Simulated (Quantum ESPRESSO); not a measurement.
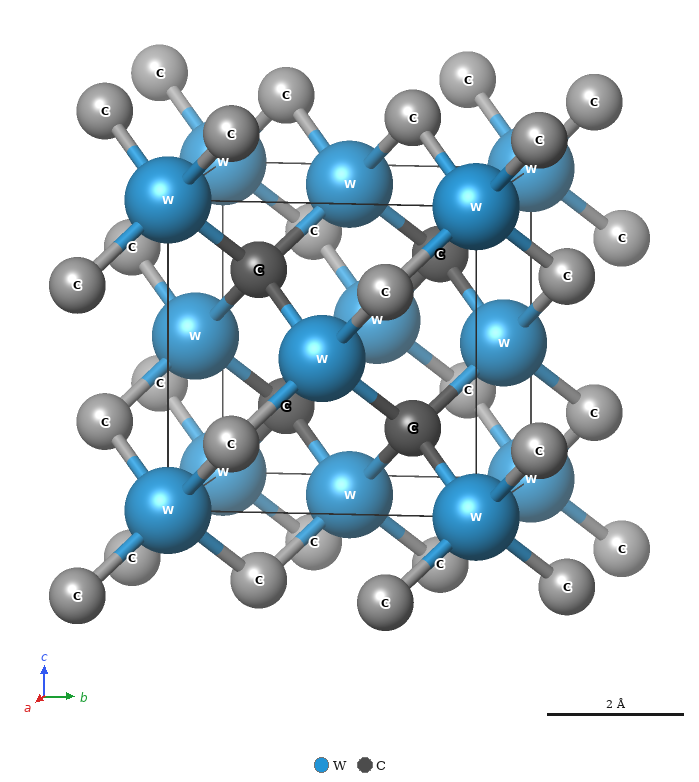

**Figure 1.** The structure (ball-and-stick view of the cell 4 times as large as that of the calculation, set on its symmetry axes, seen slightly off an axis; neighbours outside the cell are drawn fainter). An atom can appear more than once, as a periodic image. Near neighbours in the periodic cell (some may lie outside the picture): W has 4 C at 1.99 Å; C has 4 W at 1.99 Å.

## Electronic-structure run, with input and output: WC (part 1 of 2)

The run: band-structure run of WC (2 atoms in the cell). Method and program: Kohn-Sham DFT of a periodic cell, vdW-DF-cx, SG15 PBE 1.2, no spin polarisation (Quantum ESPRESSO 7.5).

The structure was made by swapping elements on the sites of another compound; it need not be a known phase.

### Output
```
This program is part of the open-source Quantum ESPRESSO suite
     for quantum simulation of materials; please cite
         "P. Giannozzi et al., J. Phys.:Condens. Matter 21 395502 (2009);
         "P. Giannozzi et al., J. Phys.:Condens. Matter 29 465901 (2017);
         "P. Giannozzi et al., J. Chem. Phys. 152 154105 (2020);
          URL
     in publications or presentations arising from this work. More details at

     IMPORTANT: XC functional enforced from input :
     Exchange-correlation= VDW-DF-CX
                           (   1   4  27   0   1   0   0)
     Any further DFT definition will be discarded
     Please, verify this is what you really want

     Message from routine setup:
     using ibrav=0 with symmetry is DISCOURAGED, use correct ibrav instead

     G-vector sticks info
     --------------------
     sticks:   dense  smooth     PW     G-vecs:    dense   smooth      PW
     Sum         769     769    241                14331    14331    2445

     Using Slab Decomposition

     bravais-lattice index     =            0
     lattice parameter (alat)  =       6.1523  a.u.
     unit-cell volume          =     164.6661 (a.u.)^3
     number of atoms/cell      =            2
     number of atomic types    =            2
     number of electrons       =        32.00
     number of Kohn-Sham states=           24
     kinetic-energy cutoff     =      75.0000  Ry
     charge density cutoff     =     300.0000  Ry
     scf convergence threshold =      4.0E-10
     mixing beta               =       0.5000
     number of iterations used =            8  plain     mixing
     Exchange-correlation= VDW-DF-CX
                           (   1   4  27   0   1   0   0)

     celldm(1)=   6.152332  celldm(2)=   0.000000  celldm(3)=   0.000000
     celldm(4)=   0.000000  celldm(5)=   0.000000  celldm(6)=   0.000000

     crystal axes: (cart. coord. in units of alat)
               a(1) = (   0.000000   0.707107   0.707107 )
               a(2) = (   0.707107   0.000000   0.707107 )
               a(3) = (   0.707107   0.707107   0.000000 )

     reciprocal axes: (cart. coord. in units 2 pi/alat)
               b(1) = ( -0.707107  0.707107  0.707107 )
               b(2) = (  0.707107 -0.707107  0.707107 )
               b(3) = (  0.707107  0.707107 -0.707107 )

     PseudoPot. # 1 for W  read from file:
     W_ONCV_PBE-1.2.upf
     Pseudo is Norm-conserving, Zval = 28.0
     Generated using ONCVPSP code by D. R. Hamann
     Using radial grid of  602 points,  8 beta functions with:
                l(1) =   0
                l(2) =   0
                l(3) =   1
                l(4) =   1
                l(5) =   2
                l(6) =   2
                l(7) =   3
                l(8) =   3

     PseudoPot. # 2 for C  read from file:
     C_ONCV_PBE-1.2.upf
     Pseudo is Norm-conserving, Zval =  4.0
     Generated using ONCVPSP code by D. R. Hamann
     Using radial grid of  602 points,  4 beta functions with:
                l(1) =   0
                l(2) =   0
                l(3) =   1
                l(4) =   1

     atomic species   valence    mass     pseudopotential
     W                28.00   183.84000     W ( 1.00)
     C                 4.00    12.01100     C ( 1.00)

     24 Sym. Ops. (no inversion) found

   Cartesian axes

     site n.     atom                  positions (alat units)
         1        W      tau(   1) = (   0.0000000   0.0000000   0.0000000  )
         2        C      tau(   2) = (   1.0606602   1.0606602   1.0606602  )

     number of k points=    47  Fermi-Dirac smearing, width (Ry)=  0.0037
                       cart. coord. in units 2pi/alat
        k(    1) = (   0.0000000   0.0000000   0.0000000), wk =   0.0020000
        k(    2) = (   0.0707107   0.0707107  -0.0707107), wk =   0.0160000
        k(    3) = (   0.1414214   0.1414214  -0.1414214), wk =   0.0160000
        k(    4) = (   0.2121320   0.2121320  -0.2121320), wk =   0.0160000
        k(    5) = (   0.2828427   0.2828427  -0.2828427), wk =   0.0160000
        k(    6) = (  -0.3535534  -0.3535534   0.3535534), wk =   0.0080000
        k(    7) = (   0.1414214  -0.0000000   0.0000000), wk =   0.0120000
        k(    8) = (   0.2121320   0.0707107  -0.0707107), wk =   0.0480000
        k(    9) = (   0.2828427   0.1414214  -0.1414214), wk =   0.0480000
        k(   10) = (   0.3535534   0.2121320  -0.2121320), wk =   0.0480000
        k(   11) = (  -0.2828427  -0.4242641   0.4242641), wk =   0.0480000
        k(   12) = (  -0.2121320  -0.3535534   0.3535534), wk =   0.0480000
        k(   13) = (  -0.1414214  -0.2828427   0.2828427), wk =   0.0480000
        k(   14) = (  -0.0707107  -0.2121320   0.2121320), wk =   0.0480000
        k(   15) = (   0.0000000  -0.1414214   0.1414214), wk =   0.0240000
        k(   16) = (   0.2828427  -0.0000000   0.0000000), wk =   0.0120000
        k(   17) = (   0.3535534   0.0707107  -0.0707107), wk =   0.0480000
        k(   18) = (   0.4242641   0.1414214  -0.1414214), wk =   0.0480000
        k(   19) = (  -0.2121320  -0.4949747   0.4949747), wk =   0.0480000
        k(   20) = (  -0.1414214  -0.4242641   0.4242641), wk =   0.0480000
        k(   21) = (  -0.0707107  -0.3535534   0.3535534), wk =   0.0480000
        k(   22) = (   0.0000000  -0.2828427   0.2828427), wk =   0.0240000
        k(   23) = (   0.4242641   0.0000000  -0.0000000), wk =   0.0120000
        k(   24) = (   0.4949747   0.0707107  -0.0707107), wk =   0.0480000
        k(   25) = (  -0.1414214  -0.5656854   0.5656854), wk =   0.0480000
        k(   26) = (  -0.0707107  -0.4949747   0.4949747), wk =   0.0480000
        k(   27) = (  -0.0000000  -0.4242641   0.4242641), wk =   0.0240000
        k(   28) = (   0.5656854  -0.0000000   0.0000000), wk =   0.0120000
        k(   29) = (  -0.0707107  -0.6363961   0.6363961), wk =   0.0480000
        k(   30) = (   0.0000000  -0.5656854   0.5656854), wk =   0.0240000
        k(   31) = (  -0.7071068   0.0000000   0.0000000), wk =   0.0060000
        k(   32) = (   0.2828427   0.1414214   0.0000000), wk =   0.0480000
        k(   33) = (   0.3535534   0.2121320  -0.0707107), wk =   0.0960000
        k(   34) = (  -0.2828427  -0.4242641   0.5656854), wk =   0.0960000
        k(   35) = (  -0.2121320  -0.3535534   0.4949747), wk =   0.0480000
        k(   36) = (   0.4242641   0.1414214  -0.0000000), wk =   0.0480000
        k(   37) = (  -0.2121320  -0.4949747   0.6363961), wk =   0.0960000
        k(   38) = (  -0.1414214  -0.4242641   0.5656854), wk =   0.0960000
        k(   39) = (  -0.0707107  -0.3535534   0.4949747), wk =   0.0960000
        k(   40) = (   0.0000000  -0.2828427   0.4242641), wk =   0.0480000
        k(   41) = (  -0.1414214  -0.5656854   0.7071068), wk =   0.0480000
        k(   42) = (  -0.0707107  -0.4949747   0.6363961), wk =   0.0960000
        k(   43) = (  -0.0000000  -0.4242641   0.5656854), wk =   0.0480000
        k(   44) = (  -0.7071068   0.1414214   0.0000000), wk =   0.0240000
        k(   45) = (  -0.1414214  -0.4242641   0.7071068), wk =   0.0480000
        k(   46) = (  -0.0707107  -0.3535534   0.6363961), wk =   0.0480000
        k(   47) = (  -0.7071068   0.2828427   0.0000000), wk =   0.0240000

     Dense  grid:    14331 G-vectors     FFT dimensions: (  36,  36,  36)

     Initial potential from superposition of free atoms

     starting charge      31.9260, renormalised to      32.0000

     %%%%%%%%%%%%%%%%%%%%%%%%%%%%%%%%%%%%%%%%%%%%%%%%%%%%%%%%%%%%%%%%%%%%%%%%
     %                                                                      %
     % You are using vdW-DF, which was implemented by the Thonhauser group. %
     % Please cite the following two papers that made this development      %
     % possible and the two reviews that describe the various versions:     %
     %                                                                      %
     %   T. Thonhauser et al., PRL 115, 136402 (2015).                      %
     %   T. Thonhauser et al., PRB 76, 125112 (2007).                       %
     %   K. Berland et al., Rep. Prog. Phys. 78, 066501 (2015).             %
     %   D.C. Langreth et al., J. Phys.: Condens. Matter 21, 084203 (2009). %
     %                                                                      %
     % If you are calculating stress with vdW-DF, please also cite:         %
     %                                                                      %
     %   R. Sabatini et al., J. Phys.: Condens. Matter 24, 424209 (2012).   %
     %                                                                      %
     %%%%%%%%%%%%%%%%%%%%%%%%%%%%%%%%%%%%%%%%%%%%%%%%%%%%%%%%%%%%%%%%%%%%%%%%

     %%%%%%%%%%%%%%%%%%%%%%%%%%%%%%%%%%%%%%%%%%%%%%%%%%%%%%%%%%%%%%%%%%%%%%%%
     %                                                                      %
     %  vdW-DF NEWS:                                                        %
     %                                                                      %
     %  * vdW-DF3 is now available. DOI: 10.1021/acs.jctc.0c00471           %
     %    use with input_dft = 'vdW-DF3-opt1' or 'vdW-DF3-opt2'             %
     %                                                                      %
     %  * Unscreened and range-separated hybrid vdW-DF-cx functionals       %
     %    DOI: 10.1063/1.4986522 and 10.1088/1361-648X/ac2ad2               %
     %    use with input_dft = 'vdW-DF-cx0'    and 'vdW-DF-ahcx'            %
     %  * Unscreened and range-separated hybrid vdW-DF2-b86r functionals    %
     %    DOI: 10.1063/1.4986522 and DOI: 10.1103/PhysRevX.12.041003        %
     %    use with input_dft = 'vdW-DF2-br0' and 'vdW-DF2-ahbr'             %
     %                                                                      %
     %%%%%%%%%%%%%%%%%%%%%%%%%%%%%%%%%%%%%%%%%%%%%%%%%%%%%%%%%%%%%%%%%%%%%%%%

     Starting wfcs are random

     Self-consistent Calculation

     iteration #  1     ecut=    75.00 Ry     beta= 0.50
     Davidson diagonalization with overlap
     ethr =  1.00E-02,  avg # of iterations =  8.8

     total energy              =    -554.86398044 Ry
     estimated scf accuracy    <       0.76195737 Ry

     iteration #  2     ecut=    75.00 Ry     beta= 0.50
     Davidson diagonalization with overlap
     ethr =  2.38E-03,  avg # of iterations =  2.0

     total energy              =    -555.10589257 Ry
     estimated scf accuracy    <       0.28442812 Ry

     iteration #  3     ecut=    75.00 Ry     beta= 0.50
     Davidson diagonalization with overlap
     ethr =  8.89E-04,  avg # of iterations =  1.7

     total energy              =    -555.15939179 Ry
     estimated scf accuracy    <       0.00271053 Ry

     iteration #  4     ecut=    75.00 Ry     beta= 0.50
     Davidson diagonalization with overlap
     ethr =  8.47E-06,  avg # of iterations =  2.8

     total energy              =    -555.15991394 Ry
     estimated scf accuracy    <       0.00028955 Ry

     iteration #  5     ecut=    75.00 Ry     beta= 0.50
     Davidson diagonalization with overlap
     ethr =  9.05E-07,  avg # of iterations =  2.0

     total energy              =    -555.15994088 Ry
     estimated scf accuracy    <       0.00001776 Ry

     iteration #  6     ecut=    75.00 Ry     beta= 0.50
     Davidson diagonalization with overlap
     ethr =  5.55E-08,  avg # of iterations =  2.0

     total energy              =    -555.15994184 Ry
     estimated scf accuracy    <       0.00000091 Ry

     iteration #  7     ecut=    75.00 Ry     beta= 0.50
     Davidson diagonalization with overlap
     ethr =  2.84E-09,  avg # of iterations =  2.0

     total energy              =    -555.15994191 Ry
     estimated scf accuracy    <       0.00000013 Ry

     iteration #  8     ecut=    75.00 Ry     beta= 0.50
     Davidson diagonalization with overlap
     ethr =  4.16E-10,  avg # of iterations =  2.0

     total energy              =    -555.15994195 Ry
     estimated scf accuracy    <       0.00000002 Ry

     iteration #  9     ecut=    75.00 Ry     beta= 0.50
     Davidson diagonalization with overlap
     ethr =  4.89E-11,  avg # of iterations =  2.0

     End of self-consistent calculation

          k = 0.0000 0.0000 0.0000 (  1807 PWs)   bands (ev):

   -48.6680 -12.8156 -12.8156 -12.8156  -2.8316  -2.8131  -2.8131  -2.8131
    -2.7709  -2.7709  -2.7709  11.8564  20.0026  20.0026  20.0026  25.9166
    25.9166  28.8134  33.8562  33.8562  33.8562  40.6512  40.6512  40.6512

          k = 0.0707 0.0707-0.0707 (  1829 PWs)   bands (ev):

   -48.6662 -12.8541 -12.8213 -12.8213  -2.8303  -2.8132  -2.8125  -2.8125
    -2.7721  -2.7721  -2.7708  12.0622  19.8425  20.1101  20.1101  25.8024
    25.8024  29.2746  33.5375  34.0395  34.0395  38.8605  40.5846  40.5846

          k = 0.1414 0.1414-0.1414 (  1811 PWs)   bands (ev):

   -48.6613 -12.9535 -12.8361 -12.8361  -2.8272  -2.8130  -2.8108  -2.8108
    -2.7752  -2.7752  -2.7707  12.6045  19.5664  20.3659  20.3659  25.6631
    25.6631  30.0979  33.0876  34.0943  34.0943  36.1798  40.7238  40.7238

          k = 0.2121 0.2121-0.2121 (  1823 PWs)   bands (ev):

   -48.6553 -13.0740 -12.8543 -12.8543  -2.8242  -2.8120  -2.8089  -2.8089
    -2.7789  -2.7789  -2.7706  13.2609  19.5391  20.6066  20.6066  25.8553
    25.8553  29.6002  33.0779  33.2922  33.2922  35.0165  41.6058  41.6058

          k = 0.2828 0.2828-0.2828 (  1832 PWs)   bands (ev):

   -48.6504 -13.1697 -12.8690 -12.8690  -2.8227  -2.8103  -2.8073  -2.8073
    -2.7818  -2.7818  -2.7704  13.7448  19.9015  20.7201  20.7201  26.4523
    26.4523  28.0798  31.9863  31.9863  32.3035  36.6074  42.7621  42.7621

          k =-0.3536-0.3536 0.3536 (  1802 PWs)   bands (ev):

   -48.6486 -13.2059 -12.8746 -12.8746  -2.8222  -2.8095  -2.8068  -2.8068
    -2.7829  -2.7829  -2.7704  13.9090  20.1970  20.7428  20.7428  26.8765
    26.8765  27.2822  31.2767  31.2767  32.0165  37.6692  43.2568  43.2568

          k = 0.1414-0.0000 0.0000 (  1824 PWs)   bands (ev):

   -48.6656 -12.8533 -12.8299 -12.8299  -2.8299  -2.8128  -2.8125  -2.8125
    -2.7722  -2.7718  -2.7718  12.1318  19.7004  20.1987  20.1987  25.4503
    26.0564  29.4481  33.8193  33.8193  33.9408  39.4113  39.9765  39.9765

          k = 0.2121 0.0707-0.0707 (  1815 PWs)   bands (ev):

   -48.6617 -12.9273 -12.8471 -12.8412  -2.8273  -2.8127  -2.8113  -2.8110
    -2.7751  -2.7738  -2.7719  12.5661  19.4234  20.4268  20.4624  25.0701
    26.1331  30.2423  33.2264  33.6808  34.2315  37.3095  39.7245  40.4894

          k = 0.2828 0.1414-0.1414 (  1821 PWs)   bands (ev):

   -48.6561 -13.0373 -12.8662 -12.8594  -2.8241  -2.8122  -2.8095  -2.8090
    -2.7789  -2.7771  -2.7717  13.1958  19.3265  20.6389  20.7453  25.0640
    26.3115  30.0243  32.9616  33.1998  33.9190  35.6411  40.3484  41.4792

          k = 0.3536 0.2121-0.2121 (  1815 PWs)   bands (ev):

   -48.6508 -13.1375 -12.8808 -12.8800  -2.8220  -2.8108  -2.8077  -2.8074
    -2.7818  -2.7805  -2.7716  13.7458  19.6236  20.7171  20.9012  25.6362
    26.7405  28.3374  31.7855  32.8613  33.1305  36.2948  41.6282  42.3458

          k =-0.2828-0.4243 0.4243 (  1801 PWs)   bands (ev):

   -48.6480 -13.1910 -12.8972 -12.8832  -2.8213  -2.8095  -2.8068  -2.8067
    -2.7829  -2.7827  -2.7715  14.0110  20.1116  20.6762  20.9286  26.3472
    26.8909  27.2392  31.2336  31.7640  32.6324  37.7283  42.3639  42.6936

          k =-0.2121-0.3536 0.3536 (  1812 PWs)   bands (ev):

   -48.6486 -13.1790 -12.9020 -12.8746  -2.8214  -2.8099  -2.8071  -2.8067
    -2.7830  -2.7820  -2.7715  13.9566  20.0822  20.6133  20.8901  26.2223
    26.7872  27.4776  31.4291  32.0441  32.7083  37.3273  41.7783  43.0921

          k =-0.1414-0.2828 0.2828 (  1820 PWs)   bands (ev):

   -48.6525 -13.1064 -12.8928 -12.8576  -2.8226  -2.8115  -2.8082  -2.8077
    -2.7813  -2.7792  -2.7716  13.5830  19.6022  20.6442  20.7703  25.4689
    26.5892  28.7686  32.3028  33.2248  33.3920  35.7175  40.5402  42.9350

          k =-0.0707-0.2121 0.2121 (  1822 PWs)   bands (ev):
```

Cost: the vdW-DF-cx band structure behind this (2 atoms in its input) needed 2.6 min on one thread of Intel Xeon 6975P-C (Granite Rapids). The host was shared, so the time is rough.
